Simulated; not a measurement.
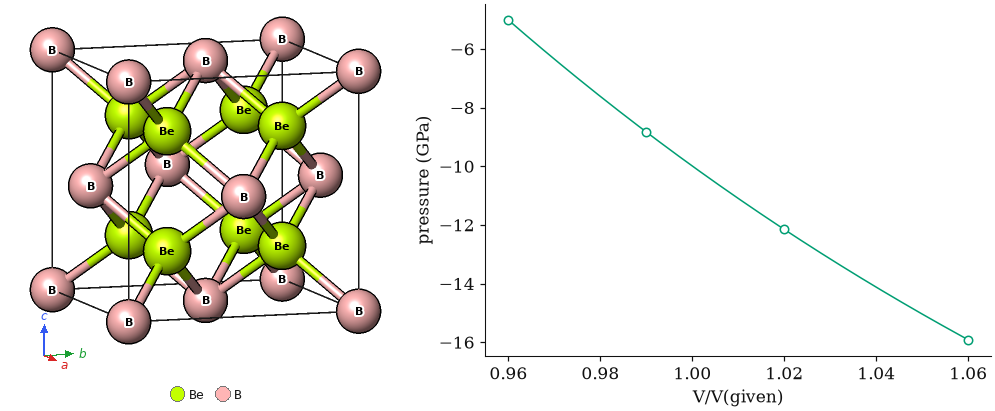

The picture above shows the pressure against V/V(given) for Be₂B, space group Fm-3m (No. 225). The conventional cell is drawn beside the plot.

Structure:
```
Be B
1.0
     0.00000    2.33500    2.33500
     2.33500    0.00000    2.33500
     2.33500    2.33500    0.00000
Be B
2 1
Direct
  0.25000 0.25000 0.25000
  0.75000 0.75000 0.75000
  0.00000 0.00000 0.00000
```

Computed with an electronic-structure code: periodic Kohn-Sham DFT of a crystal at fixed atoms, scaled to the stated factor times the given cell; pressure positive in compression. Level: PBEsol.

- method: all-electron PAW
- relativity: scalar
- k mesh: 12×12×12
- occupations: Fermi–Dirac
- smearing width: 0.03 eV
- nucleus: Gaussian

V(given) is 8.49 Å³/atom.

### What does the pressure do across the range?

It falls from −5.0 GPa at V/V(given) 0.96 to −15.9 GPa at 1.06.

Limits of the calculation: the volumes run don't bracket the minimum of the energy, so any equilibrium value is extrapolated.

Cost: 4 timed runs behind this (inputs of 3 atoms) needed 2.6 to 4 s of wall time each, on one thread of Arm Neoverse V2. Launch command: `dft run input.yaml --threads 1 --pin off --max-ram 4096MiB --backend cpu --events-out ev --progress --plain --runs-dir out`. The hosts were shared, and the program was a development build.
